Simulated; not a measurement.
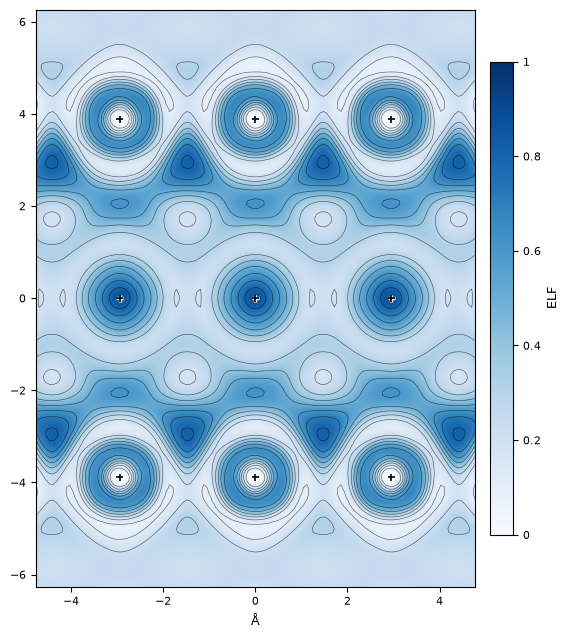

The electron localisation function on a plane through atoms (crosses mark nuclei in the plane).

Method: Kohn-Sham DFT of a periodic cell, PBEsol, built-in PAW.

Candidates:
A. Br, a = 6.86 Å, b = 4.74 Å, c = 8.87 Å, α = 90.00°, β = 90.00°, γ = 90.00°. Space group Cmce.
B. CuO, a = 4.60 Å, b = 3.36 Å, c = 5.13 Å, α = 90.00°, β = 99.46°, γ = 90.00°. Space group Cc; not relaxed (largest force 0.8 eV/Å); computed pressure about 4 GPa in this cell.
C. Ti₂Ag, a = 2.95 Å, b = 2.95 Å, c = 11.82 Å, α = 90.00°, β = 90.00°, γ = 90.00°. Space group I4/mmm; a cell that goes back to a database of computed crystals (as listed there, or changed since), not necessarily the ambient phase; computed pressure about −3 GPa in this cell.

> Which candidate gave the map?

Candidate C: Ti₂Ag on the (010) plane of the conventional cell, which holds Ag and Ti. Ag–Ag (2.95 Å): the ELF is about 0.20 at the midpoint; no localised pair shows between them. Ti–Ti (2.95 Å): the ELF is about 0.25 at the midpoint; no shared electron pair shows on this line.

Wall time of the runs: PBEsol single point (2 runs, 3 to 4 atoms), 4.6 to 13 s each on one thread of Intel Xeon at 2.3 GHz; PBEsol band structure (4 atoms), 16 s on 2 threads of Arm Neoverse V1. This isn't a like-for-like benchmark. The hosts were shared, so the times are rough. The program was a development build.
